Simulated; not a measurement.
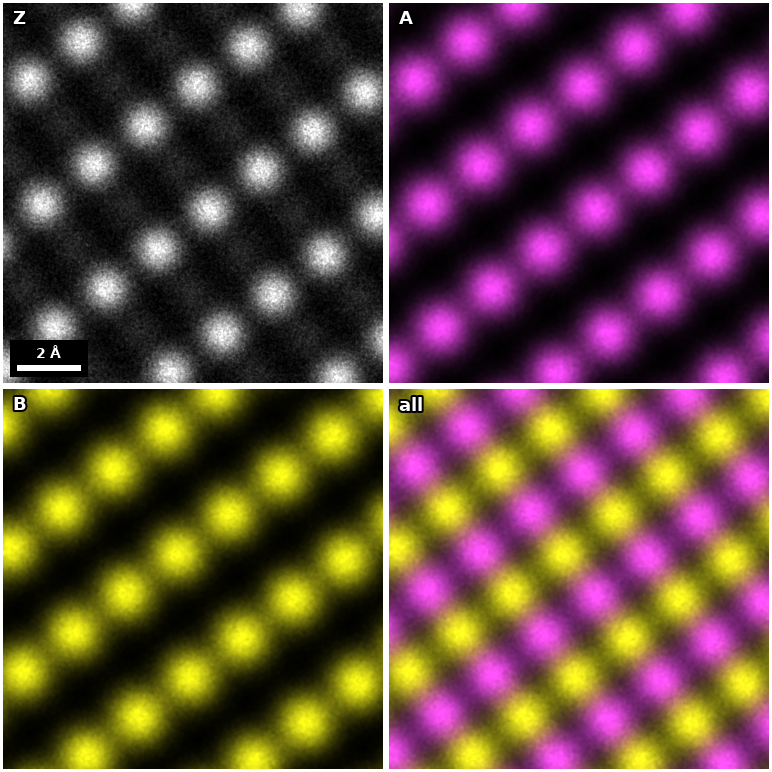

SnS (Fm-3m, No. 225) along [211]. Panel Z: Simulation: incoherent imaging, intensity Z^1.7 per atom, probe width 1.07 Å, thin sample. The probe carries 15 % of its weight in a tail 2.5 times as wide. Shot noise was added. The other panels are simulated element maps (the number of atoms of one element along the beam, blurred by 1.4 Å, with counting noise; each on its own scale, no channelling); the last overlays them. Structure: a calculation's input that goes back to an entry of the Crystallography Open Database (an earlier step may have relaxed or displaced it).

```
Sn S
1.0
     5.80000    0.00000    0.00000
     0.00000    5.80000    0.00000
     0.00000    0.00000    5.80000
Sn S
4 4
Direct
  0.00000 0.00000 0.50000
  0.00000 0.50000 0.00000
  0.50000 0.00000 0.00000
  0.50000 0.50000 0.50000
  0.00000 0.00000 0.00000
  0.00000 0.50000 0.50000
  0.50000 0.00000 0.50000
  0.50000 0.50000 0.00000
```

Question: Which element does each lettered map show?

Answer: A: Sn, B: S. The projected cell (2.05 × 3.35 Å, 90°) holds 2 columns: 1 of Sn and 1 of S. No column is shared by two of the mapped elements.

Timing: the PBE+D3(BJ) single point behind this (16 atoms in its input) took 3 s of wall time on 4 threads (processor not recorded). Command: `dft run input.yaml --threads 4 --pin off --max-ram 5120MiB --backend cpu --events-out ev --progress --plain --runs-dir out`. The program was a development build.
